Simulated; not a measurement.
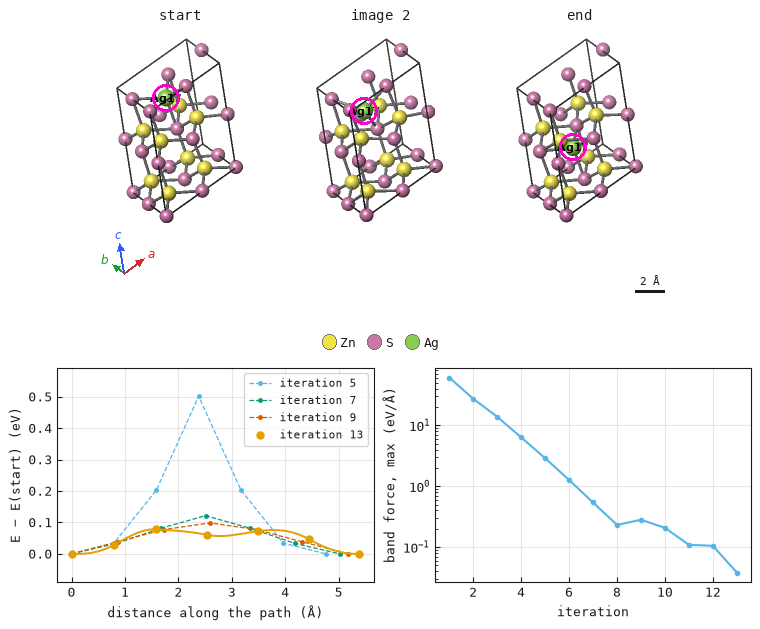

A search for the minimum-energy path of a defect cell of composition Zn8AgS8 (cell charge +1) (17 atoms in the cell) by the nudged elastic band. Images are numbered from 0 (start) to 6 (end). The plot follows the band through its iterations. A ball-and-stick model of the reduced simulation cell (origin moved), seen slightly off an axis. The moving atom is ringed, with any periodic copies. Lengths and directions refer to the drawn axes. Bonds to atoms that aren't drawn are left out.

The calculation used DFT PBE, scalar-relativistic, plane waves, PAW. Set-up: plane-wave cutoff 420 eV; k-point mesh 2 × 2 × 2; Gaussian smearing 0.02 eV; 5 movable images; climbing image.

Question: Did the band converge, and can the barrier be trusted?

Answer: The run is converged, with reservations. The band converged in 13 iterations. The largest component of the band force went from 61 to 0.038 eV/Å. The climbing image converged on the top of the path. Its curvatures weren't checked. The first iteration put the highest image at 17.829 eV. The barrier is about 0.078 eV in both directions, with image 2 at the top; the ends have the same energy. The profile has 2 maxima (images 2, 4) with a dip at image 3 (+0.060 eV), so the process runs in steps.

Limits of the set-up: the periodic images lie only 7.7 Å apart, so the values are limited by the cell's size; the cell is charged, on a uniform background, and energies carry no finite-size correction.

The run took 5.8 min on 4 threads of Arm Neoverse V2, on a shared host, peak memory 2.1 GiB.
